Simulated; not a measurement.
## Electronic structure of Ga₈CuP₈ (cell charge +1, with a compensating background) (cell with a defect) in real space

Input

```
crystal:
  lattice:
    - [0.0, 5.5051169748, -5.5051169748]
    - [5.5051169748, 5.5051169748, 0.0]
    - [5.5051169748, 0.0, -5.5051169748]
  atoms:
    - { symbol: Ga, position: [0.5, 0.5, 0.0] }
    - { symbol: Ga, position: [0.5, 0.0, 0.0] }
    - { symbol: Ga, position: [1.0, 0.5, 0.0] }
    - { symbol: Ga, position: [1.0, 0.0, 0.0] }
    - { symbol: Ga, position: [0.5, 0.5, 0.5] }
    - { symbol: Ga, position: [0.5, 0.0, 0.5] }
    - { symbol: Ga, position: [1.0, 0.5, 0.5] }
    - { symbol: Ga, position: [1.0, 0.0, 0.5] }
    - { symbol: P, position: [0.375, 0.375, 0.375] }
    - { symbol: P, position: [0.375, 0.875, 0.375] }
    - { symbol: P, position: [0.875, 0.375, 0.375] }
    - { symbol: P, position: [0.875, 0.875, 0.375] }
    - { symbol: P, position: [0.375, 0.375, 0.875] }
    - { symbol: P, position: [0.375, 0.875, 0.875] }
    - { symbol: P, position: [0.875, 0.375, 0.875] }
    - { symbol: P, position: [0.875, 0.875, 0.875] }
    - { symbol: Cu, position: [0.625224756, 0.1131686609, 0.6332030769] }
total_charge: 1
basis:
  ecutwfc: 420
  xc_grid: 2
kpoints:
  mp_grid: { grid: [2, 2, 2], shift: [0.0, 0.0, 0.0] }
hamiltonian:
  xc: pbe
scf:
  occupations: { method: gaussian, width: 0.02 }
output:
  forces: true
  stress: false
  eigenvalues: true
  write_density: true
  write_potential: true
  elf: true
  volumetric_format: npy
relax:
  adjacent_minimum: "off"
  f_tol: 0.02
  max_steps: 60
```

Run with:

```sh
dft run input.yaml --threads 4 --pin off --max-ram 8192MiB --backend cpu --events-out ev --progress --plain --runs-dir out
```

The fields are those of the relaxed geometry.

Computed without spin polarisation.

All numbers below come from DFT PBE, scalar-relativistic, plane waves, PAW.

In a PAW calculation such maps are meaningful between the atoms, not at the nuclei.

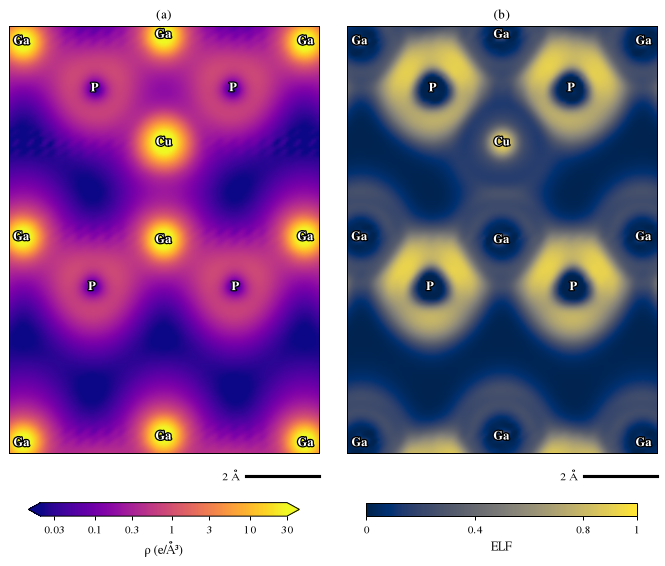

Figure 1. (a) valence electron density; (b) ELF on the (101̄) plane of the calculation cell.

**Read the bonding off the picture.**

The plane passes through Ga, P and Cu nuclei.
Ga–P (2.37 Å): ρ at the midpoint is about 0.54 e/Å³; the ELF peaks at about 0.90 in the valence shell of P, 0.9 Å from its nucleus, and is about 0.75 at the midpoint.
Ga–P (2.40 Å): the density is about 0.51 e/Å³ at the midpoint; the ELF peaks at about 0.90 in the valence shell of P, 0.8 Å from its nucleus, and is about 0.75 at the midpoint.
Cu–P (2.41 Å): ρ is about 0.4 e/Å³ halfway; the ELF peaks at about 0.75 in the valence shell of P, 0.8 Å from its nucleus, and is about 0.40 at the midpoint.
Between the atoms the lowest density in this plane is 0.004 e/Å³.
The features right at Cu lie inside the PAW spheres, where the map follows smoothed inner orbitals and isn't to be read closely.

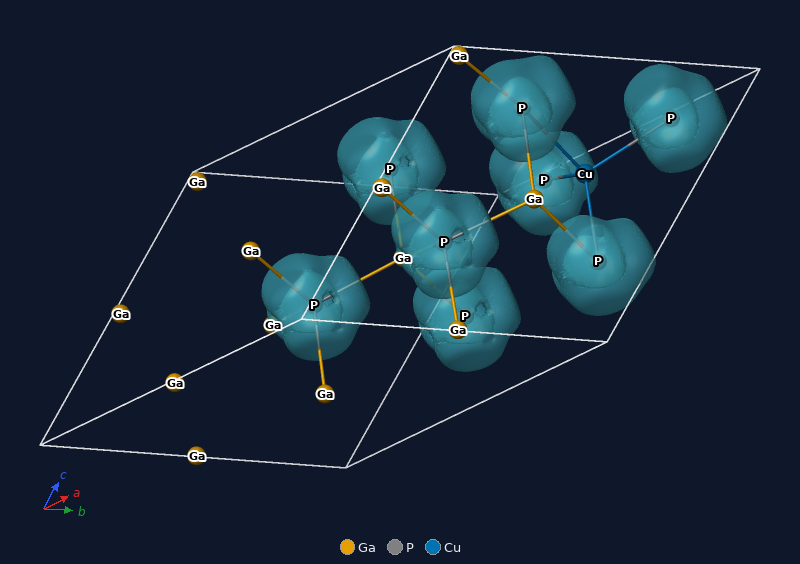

Figure 2. Isosurface of the electron localisation function at 0.7 (cyan), seen at an oblique angle. Core shells and regions of very low density are left out. Sticks mark near contacts.

**Identify the bonds, lone pairs and shells in this picture.**

At this value the surface marks out eight regions on P in which the atom's valence shell and bonds are merged, counted in one cell of 17 atoms. Any copies at cell faces, edges or corners count once. Along the contacts the grid gives the following. Cu–P (2.34 Å): the ELF peaks at about 0.70 in the valence shell of P, 0.8 Å from its nucleus, and is about 0.40 at the midpoint. Ga–P (2.35 Å): the ELF peaks at about 0.90 in the valence shell of P, 0.9 Å from its nucleus, and is about 0.80 at the midpoint.

**Metal or insulator at this level of theory?**

It is gapped, with a Kohn–Sham gap of 0.34 eV at the computed k-points, an upper bound to the gap of this method.

Timing: a run of the PBE relaxation behind this (17 atoms in its input) took 2.3 min of wall time on 4 threads of Arm Neoverse V1, with a peak memory of 1.2 GiB. The host was shared, so the time is rough. The program was a development build.
